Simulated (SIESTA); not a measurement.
System: ZrS₃ (space group P2_1/m).

Method: DFT in numerical atomic orbitals with pseudopotentials, no spin polarisation; energies at scaled volumes of the given cell, shape and fractions fixed, counted from the fit's minimum, third-order Birch-Murnaghan fit (SIESTA 5.4.2). All runs: no spin polarisation.

- k mesh: 4×5×2
- occupations: Fermi–Dirac
- smearing width: 0.05 eV
- potentials: PseudoDojo 0.4 standard, converted to PSML, two zetas on semicore shells

Describe the result: the energy against volume, with one curve for each functional. The cases: PBEsol; LDA.

The fitted equilibrium volumes, smallest first, are LDA 20.910, PBEsol 21.357 Å³/atom. The fitted bulk moduli, smallest first, are PBEsol 95.9, LDA 101.4 GPa.

PBEsol:
| volume (Å³/atom) | energy (meV/atom) |
| --- | --- |
| 20.27 | 18.30 |
| 20.70 | 6.46 |
| 21.13 | 0.75 |
| 21.56 | 0.56 |
| 21.99 | 5.34 |
| 22.42 | 14.58 |
| 22.85 | 27.85 |

LDA:
| volume (Å³/atom) | energy (meV/atom) |
| --- | --- |
| 20.27 | 6.64 |
| 20.70 | 0.70 |
| 21.13 | 0.70 |
| 21.56 | 6.05 |
| 21.99 | 16.18 |
| 22.42 | 30.62 |
| 22.85 | 48.94 |

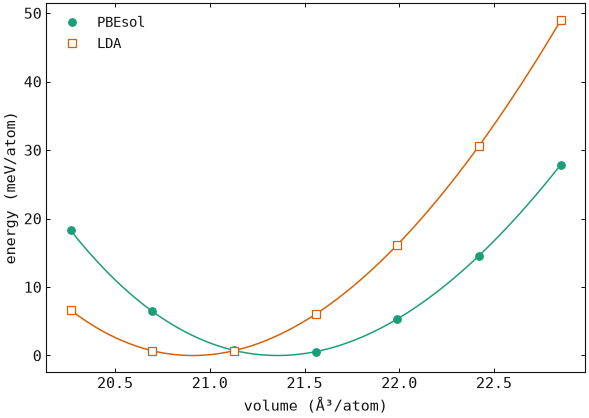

Caveats: mulliken charges of long orbitals; the atomic fractions, and in a volume scan the shape, are frozen while scaling, which makes layered, chain and framework solids too stiff.

Wall time of the runs with 8 atoms in the input: LDA single point (7 runs), 1.8 to 2.3 min each; PBEsol single point (7 runs), 2 to 2.4 min each; LDA equation of state, 14 min; PBEsol equation of state, 16 min. They ran on one thread of Arm Neoverse V1. The times give a sense of scale, and aren't a controlled comparison. The hosts were shared with other jobs, which can slow a run.
